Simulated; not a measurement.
# Geometry relaxation, with input and output: EuSn7O16 (charge −1) (part 4 of 4)

The same run, continued: EuSn7O16 (defect cell, 24 atoms in the cell, total charge −1); DFT PBE+U, scalar-relativistic, plane waves, PAW, Ueff = 6 eV on Eu f, spin-polarised; cutoff 420 eV, 3×3×3 k-mesh, Gaussian smearing of 0.02 eV, collinear spins. The structure derives from a Materials Project entry. It belongs to a series of runs on one base structure; here: Eu_Sn, charge -1, atoms relaxed at the host's cell.

Geometry of the input (Å; fractional positions):
```
-4.8272  4.8272  0.0000
-4.8272  -4.8272  0.0000
4.8272  0.0000  6.4763
Eu 0.6250  0.1250  0.2500
Sn 0.8785  0.3785  0.7570
Sn 0.1250  0.6250  0.2500
Sn 0.3715  0.8715  0.7430
Sn 0.4976  0.4976  -0.0048
Sn 0.7524  0.7524  0.5048
Sn -0.0015  0.9985  -0.0030
Sn 0.2515  0.2515  0.5030
O  0.9448  0.1250  0.2500
O  0.1774  0.3731  0.7462
O  0.4333  0.6250  0.2500
O  0.6812  0.8769  0.7538
O  0.3052  0.1250  0.2500
O  0.5688  0.3731  0.7462
O  0.8167  0.6250  0.2500
O  0.0726  0.8769  0.7538
O  0.4875  0.1909  -0.0250
O  0.7625  0.4659  0.5250
O  0.0019  0.6954  0.0038
O  0.2481  0.9416  0.4962
O  0.4875  0.7841  -0.0250
O  0.7625  0.0591  0.5250
O  0.0019  0.3084  0.0038
O  0.2481  0.5546  0.4962
```

## Trajectory as extended XYZ (Å, eV, eV/Å), 5 frames, from step=1 to step=5
```
24
Lattice="-4.8272 4.8272 0.0000 -4.8272 -4.8272 0.0000 4.8272 0.0000 6.4763" Properties=species:S:1:pos:R:3:forces:R:3 step=1 energy=-60004.69284
Eu   -2.4136    2.4136    1.6191    0.0000   0.0000   0.0000
Sn   -2.4136    2.4136    4.9023    0.0000   0.0000  -0.3152
Sn   -2.4136   -2.4136    1.6191    0.0000   0.0000   0.0000
Sn   -2.4136   -2.4136    4.8122    0.0000   0.0000   0.3152
Sn   -4.8272    0.0000   -0.0311    0.0000   0.0000  -0.2216
Sn   -4.8272    0.0000    3.2692    0.0000   0.0000   0.2216
Sn   -4.8272   -4.8272   -0.0195    0.0000   0.0000   0.7889
Sn    0.0000    0.0000    3.2577    0.0000   0.0000  -0.7889
O    -3.9573    3.9573    1.6191    0.1108  -0.1785   0.0000
O     0.9446   -0.9446    4.8326   -0.0027   0.0069   0.0387
O    -3.9016   -0.9256    1.6191    0.0346  -0.0311   0.0000
O    -3.8825   -0.9446    4.8819   -0.0027   0.0069  -0.0387
O    -0.8699    0.8699    1.6191   -0.1108   0.1785   0.0000
O    -0.9446    0.9446    4.8326    0.0027  -0.0069   0.0387
O    -5.7528    0.9256    1.6191   -0.0346   0.0311   0.0000
O    -0.9446   -3.8825    4.8819    0.0027  -0.0069  -0.0387
O    -3.3956    1.4316   -0.1617   -0.1224  -0.0803  -0.0599
O    -3.3956    1.4316    3.3999   -0.1224  -0.0803   0.0599
O    -3.3478   -3.3478    0.0246    0.1289   0.1282  -0.0011
O    -3.3478   -3.3478    3.2136    0.1289   0.1282   0.0011
O    -6.2588   -1.4316   -0.1617    0.1224   0.0803  -0.0599
O    -1.4316    3.3956    3.3999    0.1224   0.0803   0.0599
O    -1.4794   -1.4794    0.0246   -0.1289  -0.1282  -0.0011
O    -1.4794   -1.4794    3.2136   -0.1289  -0.1282   0.0011
24
Lattice="-4.8272 4.8272 0.0000 -4.8272 -4.8272 0.0000 4.8272 0.0000 6.4763" Properties=species:S:1:pos:R:3:forces:R:3 step=2 energy=-60004.71851
Eu   -2.4136    2.4136    1.6191    0.0000   0.0000   0.0000
Sn   -2.4136    2.4136    4.8817    0.0000   0.0000   0.0252
Sn   -2.4136   -2.4136    1.6191    0.0000   0.0000   0.0000
Sn   -2.4136   -2.4136    4.8327    0.0000   0.0000  -0.0252
Sn   -4.8272    0.0000   -0.0469    0.0000   0.0000  -0.0732
Sn   -4.8272    0.0000    3.2850    0.0000   0.0000   0.0732
Sn   -4.8272   -4.8272    0.0176    0.0000   0.0000  -0.1612
Sn    0.0000    0.0000    3.2206    0.0000   0.0000   0.1612
O    -3.9456    3.9297    1.6191   -0.3519   0.3227   0.0000
O     0.9421   -0.9404    4.8086    0.0489  -0.0255   0.0549
O    -3.9042   -0.9211    1.6191    0.0812  -0.0599   0.0000
O    -3.8851   -0.9404    4.9058    0.0489  -0.0255  -0.0549
O    -0.8816    0.8974    1.6191    0.3519  -0.3227   0.0000
O    -0.9421    0.9404    4.8086   -0.0489   0.0255   0.0549
O    -5.7502    0.9211    1.6191   -0.0812   0.0599   0.0000
O    -0.9421   -3.8868    4.9058   -0.0489   0.0255  -0.0549
O    -3.4073    1.4311   -0.1580   -0.0058  -0.0011  -0.0091
O    -3.4073    1.4311    3.3961   -0.0058  -0.0011   0.0091
O    -3.3398   -3.3401    0.0182   -0.0479  -0.0626   0.0743
O    -3.3398   -3.3401    3.2200   -0.0479  -0.0626  -0.0743
O    -6.2471   -1.4311   -0.1580    0.0058   0.0011  -0.0091
O    -1.4199    3.3961    3.3961    0.0058   0.0011   0.0091
O    -1.4874   -1.4871    0.0182    0.0479   0.0626   0.0743
O    -1.4874   -1.4871    3.2200    0.0479   0.0626  -0.0743
24
Lattice="-4.8272 4.8272 0.0000 -4.8272 -4.8272 0.0000 4.8272 0.0000 6.4763" Properties=species:S:1:pos:R:3:forces:R:3 step=3 energy=-60004.73003
Eu   -2.4136    2.4136    1.6191    0.0000   0.0000   0.0000
Sn   -2.4136    2.4136    4.8868    0.0000   0.0000  -0.0137
Sn   -2.4136   -2.4136    1.6191    0.0000   0.0000   0.0000
Sn   -2.4136   -2.4136    4.8276    0.0000   0.0000   0.0137
Sn   -4.8272    0.0000   -0.0443    0.0000   0.0000  -0.0370
Sn   -4.8272    0.0000    3.2825    0.0000   0.0000   0.0370
Sn   -4.8272   -4.8272    0.0071    0.0000   0.0000   0.0698
Sn    0.0000    0.0000    3.2311    0.0000   0.0000  -0.0698
O    -3.9559    3.9386    1.6191   -0.0718   0.0421   0.0000
O     0.9449   -0.9413    4.8163    0.0154  -0.0022   0.0251
O    -3.9010   -0.9224    1.6191    0.0246  -0.0112   0.0000
O    -3.8823   -0.9413    4.8981    0.0154  -0.0022  -0.0251
O    -0.8713    0.8886    1.6191    0.0718  -0.0421   0.0000
O    -0.9449    0.9413    4.8163   -0.0154   0.0022   0.0251
O    -5.7534    0.9224    1.6191   -0.0246   0.0112   0.0000
O    -0.9449   -3.8859    4.8981   -0.0154   0.0022  -0.0251
O    -3.4063    1.4317   -0.1601   -0.0083   0.0032  -0.0006
O    -3.4063    1.4317    3.3982   -0.0083   0.0032   0.0006
O    -3.3412   -3.3428    0.0215   -0.0063  -0.0140   0.0098
O    -3.3412   -3.3428    3.2166   -0.0063  -0.0140  -0.0098
O    -6.2481   -1.4317   -0.1601    0.0083  -0.0032  -0.0006
O    -1.4209    3.3955    3.3982    0.0083  -0.0032   0.0006
O    -1.4860   -1.4844    0.0215    0.0063   0.0140   0.0098
O    -1.4860   -1.4844    3.2166    0.0063   0.0140  -0.0098
24
Lattice="-4.8272 4.8272 0.0000 -4.8272 -4.8272 0.0000 4.8272 0.0000 6.4763" Properties=species:S:1:pos:R:3:forces:R:3 step=4 energy=-60004.71754 accepted=F
Eu   -2.4136    2.4136    1.6191    0.0000   0.0000   0.0000
Sn   -2.4136    2.4136    4.8868    0.0000   0.0000   0.0633
Sn   -2.4136   -2.4136    1.6191    0.0000   0.0000   0.0000
Sn   -2.4136   -2.4136    4.8276    0.0000   0.0000  -0.0633
Sn   -4.8272    0.0000   -0.0500    0.0000   0.0000   0.1480
Sn   -4.8272    0.0000    3.2881    0.0000   0.0000  -0.1480
Sn   -4.8272   -4.8272    0.0136    0.0000   0.0000  -0.2706
Sn    0.0000    0.0000    3.2246    0.0000   0.0000   0.2706
O    -4.0042    3.9072    1.6191    0.3166  -0.2069   0.0000
O     0.9585   -0.9315    4.8211   -0.0365   0.0390  -0.0887
O    -3.8839   -0.9116    1.6191   -0.0706   0.0769   0.0000
O    -3.8687   -0.9315    4.8933   -0.0365   0.0390   0.0887
O    -0.8230    0.9200    1.6191   -0.3166   0.2069   0.0000
O    -0.9585    0.9315    4.8211    0.0365  -0.0390  -0.0887
O    -5.7705    0.9116    1.6191    0.0706  -0.0769   0.0000
O    -0.9585   -3.8957    4.8933    0.0365  -0.0390   0.0887
O    -3.4282    1.4533   -0.1605    0.0688  -0.0122   0.0266
O    -3.4282    1.4533    3.3987    0.0688  -0.0122  -0.0266
O    -3.3370   -3.3512    0.0238    0.0273   0.0251  -0.0473
O    -3.3370   -3.3512    3.2144    0.0273   0.0251   0.0473
O    -6.2262   -1.4533   -0.1605   -0.0688   0.0122   0.0266
O    -1.3990    3.3739    3.3987   -0.0688   0.0122  -0.0266
O    -1.4902   -1.4760    0.0238   -0.0273  -0.0251  -0.0473
O    -1.4902   -1.4760    3.2144   -0.0273  -0.0251   0.0473
24
Lattice="-4.8272 4.8272 0.0000 -4.8272 -4.8272 0.0000 4.8272 0.0000 6.4763" Properties=species:S:1:pos:R:3:forces:R:3 step=5 energy=-60004.73100
Eu   -2.4136    2.4136    1.6191    0.0000   0.0000   0.0000
Sn   -2.4136    2.4136    4.8869    0.0000   0.0000   0.0004
Sn   -2.4136   -2.4136    1.6191    0.0000   0.0000   0.0000
Sn   -2.4136   -2.4136    4.8276    0.0000   0.0000  -0.0004
Sn   -4.8272    0.0000   -0.0455    0.0000   0.0000   0.0014
Sn   -4.8272    0.0000    3.2836    0.0000   0.0000  -0.0014
Sn   -4.8272   -4.8272    0.0085    0.0000   0.0000  -0.0046
Sn    0.0000    0.0000    3.2296    0.0000   0.0000   0.0046
O    -3.9665    3.9312    1.6191    0.0040  -0.0074   0.0000
O     0.9491   -0.9378    4.8175   -0.0036  -0.0025  -0.0008
O    -3.8956   -0.9184    1.6191   -0.0026  -0.0005   0.0000
O    -3.8781   -0.9378    4.8970   -0.0036  -0.0025   0.0008
O    -0.8607    0.8960    1.6191   -0.0040   0.0074   0.0000
O    -0.9491    0.9378    4.8175    0.0036   0.0025  -0.0008
O    -5.7588    0.9184    1.6191    0.0026   0.0005   0.0000
O    -0.9491   -3.8894    4.8970    0.0036   0.0025   0.0008
O    -3.4101    1.4356   -0.1599   -0.0014   0.0043   0.0019
O    -3.4101    1.4356    3.3981   -0.0014   0.0043  -0.0019
O    -3.3396   -3.3455    0.0220   -0.0027   0.0024  -0.0006
O    -3.3396   -3.3455    3.2162   -0.0027   0.0024   0.0006
O    -6.2443   -1.4356   -0.1599    0.0014  -0.0043   0.0019
O    -1.4171    3.3916    3.3981    0.0014  -0.0043  -0.0019
O    -1.4876   -1.4817    0.0220    0.0027  -0.0024  -0.0006
O    -1.4876   -1.4817    3.2162    0.0027  -0.0024   0.0006
```

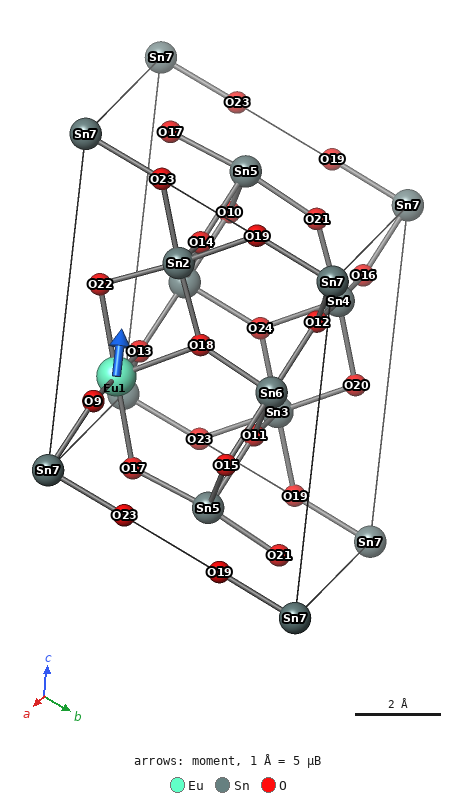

Figure 1. Magnetic moments of the sites as blue arrows (ball-and-stick view of the cell of the calculation, seen slightly off an axis; atoms are numbered from 1 in the order of the input); small moments hardly show. The run is collinear, so the axis drawn is arbitrary. Site moments: Eu1 (5.79 μB). They are counted near the atoms and needn't add up to the moment of the cell.

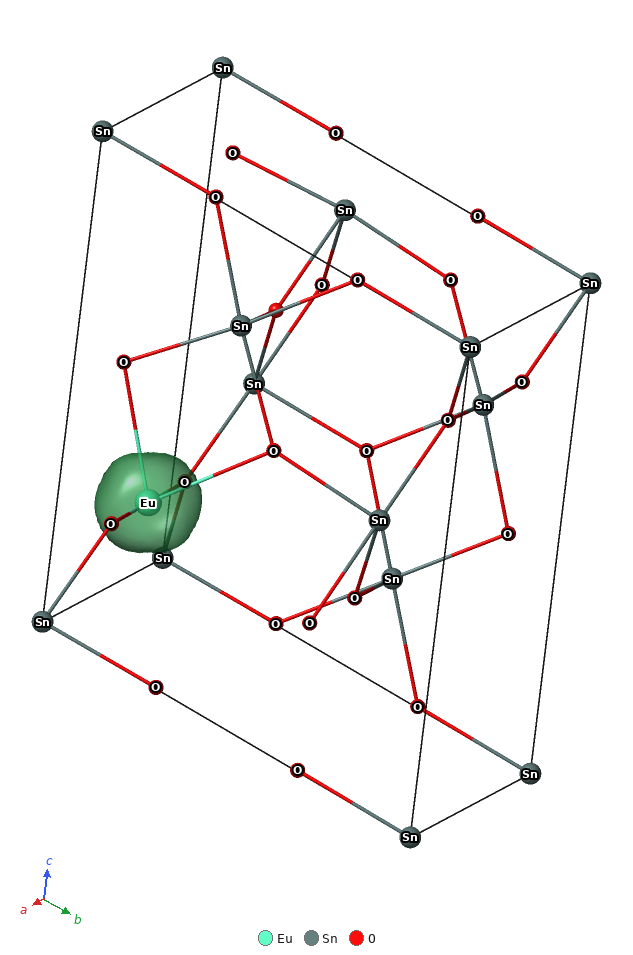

Figure 2. Isosurface of the spin density at +0.3 e/Å³ (green), seen slightly off an axis. Sticks mark near contacts. The outline is the calculation cell. The largest spin moments sit on Eu: +5.8 μB in one cell of 24 atoms: a single local moment. The cell of the calculation (24 atoms) carries 6.0 μB net. The plotted fields are those of the smooth pseudo-waves, so they aren't physical inside the PAW spheres.

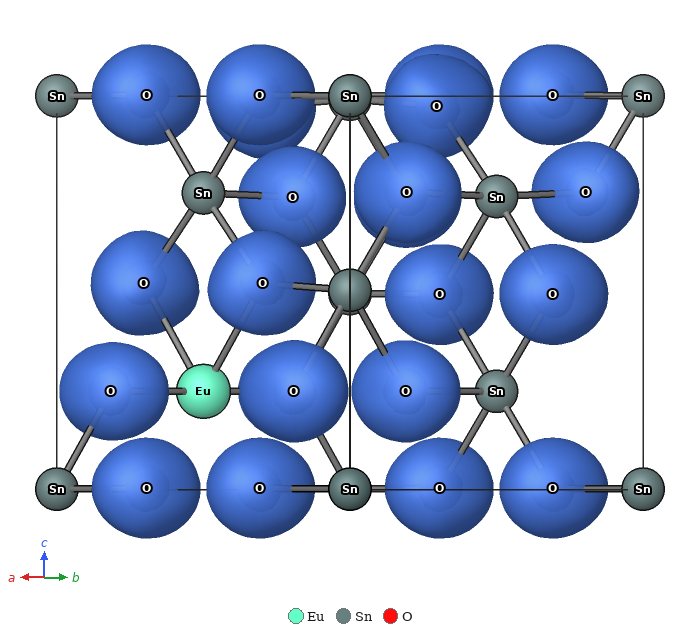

Figure 3. Isosurface of the ELF at 0.7 (blue), seen along [110]. Core shells and regions of very low density are left out. Sticks mark near contacts. The outline is the calculation cell. Values along some short contacts: Sn–O (2.02 Å): the ELF is about 0.25 at the midpoint. Eu–O (2.17 Å): the ELF peaks at about 0.85 in the valence shell of O, 0.6 Å from its nucleus, and drops to about 0.20 between the two atoms.

## Results in brief

| quantity | value |
| --- | --- |
| outcome | converged |
| electrons treated | 212 |
| free energy | −60004.7310 eV |
| Fermi energy | 9.819 eV |
| gap on the k-point mesh | 1.27 eV |
| net moment of the cell | 6.00 μB |
| integrated absolute moment | 6.16 μB |
| final volume | 301.82 Å³ |
| largest force (length of the vector) at the end | 0.008 eV/Å |
| wall time | 1.8 min (CPU time 13 min) |
| peak memory | 2.2 GiB |

The electronic state found may not be the lowest one. Warnings of the run: a screening estimate came out negative during mixing. The cell is charged and computed with a neutralising background, so its energy and pressure depend on the cell and aren't those of a real crystal. DFT+U on an f shell has many self-consistent states, and spin–orbit coupling is left out here.

Hardware: 8 threads of Arm Neoverse V2. The machine was shared, and the program was a development build.
